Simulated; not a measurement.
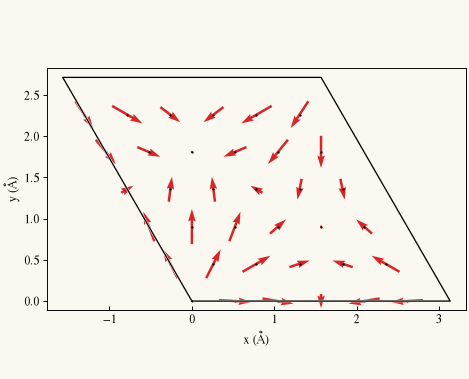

A bilayer of two MoS₂ sheets (1T type) (6 atoms in the cell). The upper layer of a bilayer is slid over the lower one; relaxed at each slide: nothing; the origin of the map has S4 above S3; the distance between the facing planes is held at 3.24 Å. Places are given modulo a cell vector. The map is drawn in real space over the plane of the slide. The scan uses a 6 × 6 grid; 10 points were computed and 26 follow by symmetry. At a held distance the lowest stacking need not be the one that binds best once the distance relaxes. Computed with an electronic-structure code, DFT PBE+D3(BJ), scalar-relativistic, plane waves, PAW. Settings: cutoff 420 eV, k-mesh 12×12×1, gaussian smearing 0.1 eV, no spin polarisation.

Drawn: dots at the grid points, arrows along the force (downhill), their lengths compressed, the outline of one cell of the plane.

### The arrows alone are given. Where are the wells?

The arrows converge at (2/6, 4/6) of the cell vectors; (4/6, 2/6) of the cell vectors (21 mJ/m² up) (read from the interpolated surface).

The energy map of the same scan:

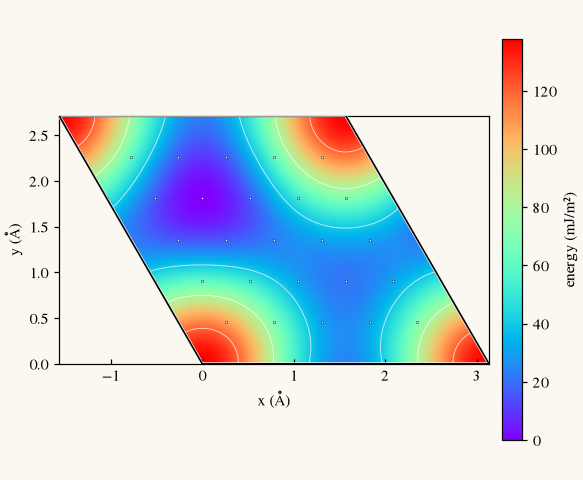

Energies are in mJ/m², from the lowest grid point; between grid points the surface is interpolated.

PAW datasets: the set soft_1.

Time and hardware: a run of the calculation behind this (6 atoms in its input) took 4.7 min of wall time on 2 threads of Arm Neoverse N1. Command: `dft run input.yaml --threads 2 --pin off --max-ram 6144MiB --backend cpu --events-out ev --progress --plain --runs-dir out`. The host was shared, and the program was a development build.
